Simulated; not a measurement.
# Calculations on SiO2

Part 1: Relaxation

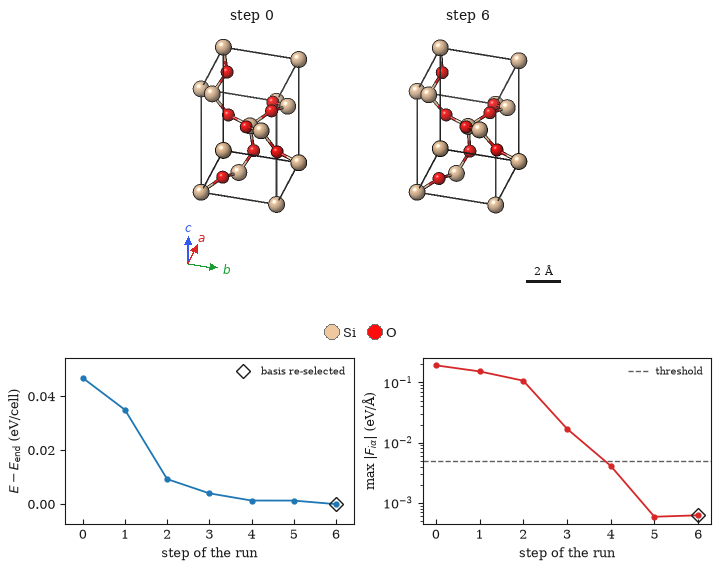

First and last geometry of a relaxation of crystalline SiO2 (set up in I-42d), with the history of the run. The picture is a ball-and-stick view of the conventional cell (2 times the calculation's cell), seen from a free direction. Lengths and directions refer to the drawn axes.

The calculation used an electronic-structure code, DFT r2SCAN, scalar-relativistic, plane waves, PAW.

The input:
```yaml
crystal:
  lattice:
    - [-2.37405, 2.37405, 3.744]
    - [2.37405, -2.37405, 3.744]
    - [2.37405, 2.37405, -3.744]
  atoms:
    - { symbol: Si, position: [0.0, 0.0, 0.0] }
    - { symbol: Si, position: [0.75, 0.25, 0.5] }
    - { symbol: O, position: [0.99838, 0.625, 0.87338] }
    - { symbol: O, position: [0.375, 0.24838, 0.37338] }
    - { symbol: O, position: [0.75162, 0.125, 0.12662] }
    - { symbol: O, position: [0.875, 0.00162, 0.62662] }
basis:
  ecutwfc: 500
kpoints:
  mp_grid: { grid: [8, 8, 8] }
hamiltonian:
  xc: r2scan
scf:
  occupations: { method: gaussian, width: 0.02 }
output:
  forces: true
  stress: true
  eigenvalues: true
relax:
  adjacent_minimum: "off"
  f_tol: 0.005
  max_steps: 80
  cell: { stress_tol: 0.05 }
```

Command:
```bash
dft run input.yaml --threads 1 --pin off --max-ram 2560MiB --backend cpu --events-out ev --progress --plain --runs-dir out
```

Did the run converge, and what did it change?

It converged. After 5 accepted moves (6 points after the start) the energy has fallen by 46.8 meV per cell of the calculation. Largest force component: 0.19 eV/Å at the start, 0.00062 eV/Å at the end. The pressure goes from −1.32 to 0.00 GPa. At 1 point the geometry stayed and the basis and grid were re-selected for the new cell (energy shift of 1.3 meV per cell of the calculation at most each time). The largest moves relative to the cell, 0.12 Å, are those of O3, O4, O5 and O6. O6 goes along +a. Si stays in place. Cell: a = b 4.748 → 4.946 Å (+4.2 %), c 7.488 → 7.313 Å (−2.3 %). Volume +6.0 %. Near-neighbour distances that change, for instance: Si1–O3 1.621 → 1.613 Å. Bond angles that change, for instance: Si1–O6–Si2 137.6° → 145.0°. The space group stays I-42d (No. 122). Cost: 6.5 min on 1 thread of Intel(R) Xeon(R) Processor @ 2.50GHz (Skylake/Cascade Lake), with other jobs on the host, peak memory 0.65 GiB.

Part 2: Scan

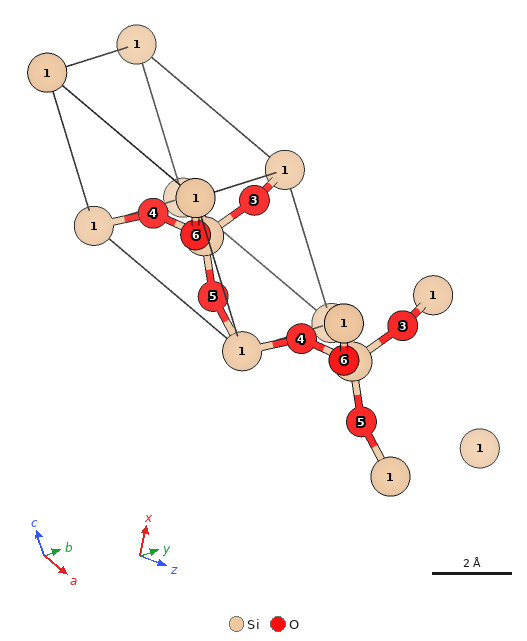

A scan of solid SiO₂ (I-42d): the ratio of the cell's length along z to its lengths across, counted as 1 for the reference, is changed at fixed volume (a c/a path), with the atoms kept at their fractional coordinates. x, y and z are the Cartesian axes of the input. The picture shows the reference cell. A ball-and-stick model of the cell of the calculation, repeated 2 × 1 × 1 with one cell outlined, seen slightly off an axis.

Level of theory: DFT r2SCAN, scalar-relativistic, plane waves, PAW. Settings: plane-wave cutoff 500 eV; k-point mesh 8 × 8 × 8; occupations gaussian; smearing width 0.05 eV; no spin polarisation. Energies (free energies at the smearing named) are counted from the relaxed crystal.

Input
```yaml
crystal:
  lattice:
    - [-2.4732446225, 2.4732446225, 3.656357198]
    - [2.4732446225, -2.4732446225, 3.656357198]
    - [2.4732446225, 2.4732446225, -3.656357198]
  atoms:
    - { symbol: Si, position: [0.0, 0.0, 0.0] }
    - { symbol: Si, position: [0.75, 0.25, 0.5] }
    - { symbol: O, position: [0.9731664815, 0.625, 0.8481664815] }
    - { symbol: O, position: [0.375, 0.2231664815, 0.3481664815] }
    - { symbol: O, position: [0.7768335185, 0.125, 0.1518335185] }
    - { symbol: O, position: [0.875, 0.0268335185, 0.6518335185] }
basis:
  ecutwfc: 500
kpoints:
  mp_grid: { grid: [8, 8, 8] }
hamiltonian:
  xc: r2scan
scf:
  occupations: { method: gaussian, width: 0.05 }
output:
  forces: true
  stress: true
  eigenvalues: true
  write_density: true
  write_potential: true
  elf: true
  volumetric_format: npy
```

Launched with:
```bash
dft run input.yaml --threads 1 --pin off --max-ram 2560MiB --backend cpu --events-out ev --progress --plain --runs-dir out
```

### Predict the energy profile (the relative ratio: 0.80, 0.85, 0.92, 0.96, 1.00, 1.05, 1.10, 1.20, 1.30).

```
axial ratio over its reference value  energy change (meV/atom)
                                0.80                      76.0
                                0.85                      41.5
                                0.92                      11.6
                                0.96                       2.9
                                1.00                       0.0
                                1.05                       4.5
                                1.10                      18.1
                                1.20                      74.4
                                1.30                     172.2
```

The lowest computed point lies at the relative ratio 1.00 (0.0 meV/atom). The distortion keeps the space group I-42d. At the relative ratio 1.30 the cell of the drawing goes a 5.060 → 5.407 Å, b 5.060 → 5.407 Å, c 5.060 → 5.407 Å, α 121.5° → 130.4°, β 121.5° → 130.4°, γ 87.5° → 72.7°.

Part 3: Scan

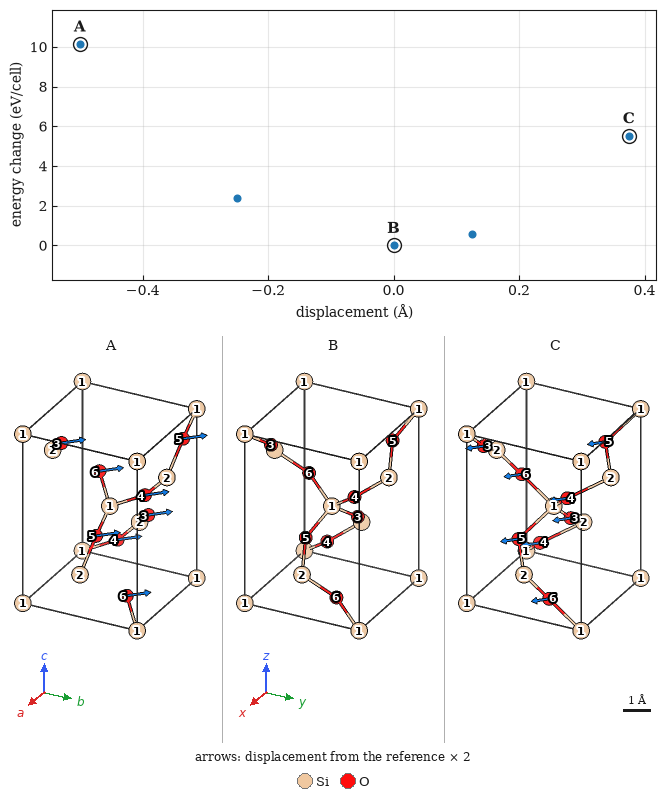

Crystalline SiO2 (I-42d): the whole O sublattice is shifted rigidly, along Cartesian [1 -1 0], all else fixed. The lettered frames are marked on the plot. The picture is a ball-and-stick view of the conventional cell (2 times the calculation's cell), seen from a free direction. Blue arrows: displacements from the reference. Lengths and directions refer to the drawn axes.

These are results of DFT r2SCAN, scalar-relativistic, plane waves, PAW, not measurements. Settings: plane-wave cutoff 500 eV; k-point mesh 6 × 6 × 6; occupations gaussian; smearing width 0.05 eV; no spin polarisation. Energies (free energies at the smearing named) are counted from the relaxed crystal.

**What does the scan show?**

Of the computed points the lowest is at the displacement 0.00 Å, 0.00 eV/cell. The end points stand at 10.14 eV/cell (−0.50 Å) and 5.52 eV/cell (0.375 Å). The curvature at zero is about 80 eV/Å² per cell. At the highest point the shortest interatomic distance is 1.28 Å, against 1.61 Å in the reference. The distortion takes the space group from I-42d to Cc.
